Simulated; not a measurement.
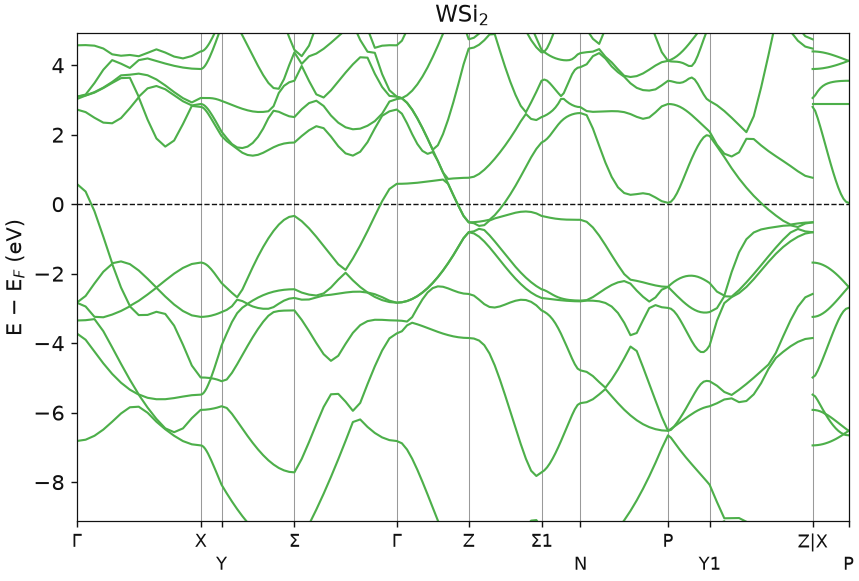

Band structure. Energies are counted from the Fermi level.

> Which Bravais lattice do the labels of the path belong to?

A body-centred tetragonal lattice: the path Γ–X–Y–Σ–Γ–Z–Σ1–N–P–Y1–Z|X–P runs through the special points of its Brillouin zone.

Structure: WSi2, space group I4/mmm (No. 139), 3 atoms in the primitive cell; a = 3.214 Å, c = 7.830 Å (tetragonal axes).

Computed with an electronic-structure code: LDA, built-in PAW, no spin polarisation, no spin-orbit coupling, 12×12×12 k mesh, 420 eV cutoff, Fermi-Dirac smearing of 0.05 eV.

> Metal, semiconductor or insulator?

A metal: 2 bands cross the Fermi level along this path.

> Which levels at X lie nearest to the Fermi level?

At X the nearest levels lie 1.68 eV below and 2.80 eV above the Fermi level.

Spin-orbit coupling is left out, which matters for W. The PAW data sets were made with another functional. The cell is at −6 GPa in this functional. In reduced coordinates of the cell that was run, X is (0, 0, 0.5), Y is (−0.084, 0.084, 0.5), Σ is (−0.292, 0.292, 0.292), Z is (0.5, 0.5, −0.5), Σ1 is (0.292, 0.708, −0.292), N is (0, 0.5, 0), P is (0.25, 0.25, 0.25) and Y1 is (0.5, 0.5, −0.084).

Time and hardware: the LDA band structure behind this (3 atoms in its input) needed 5.3 s of wall time on 2 threads of Arm Neoverse V2, with a peak memory of 0.38 GiB. Command: `dft run input.yaml --threads 2 --pin off --max-ram 5632MiB --backend cpu --events-out ev --progress --plain --runs-dir out`. The host was shared, and the program was a development build.
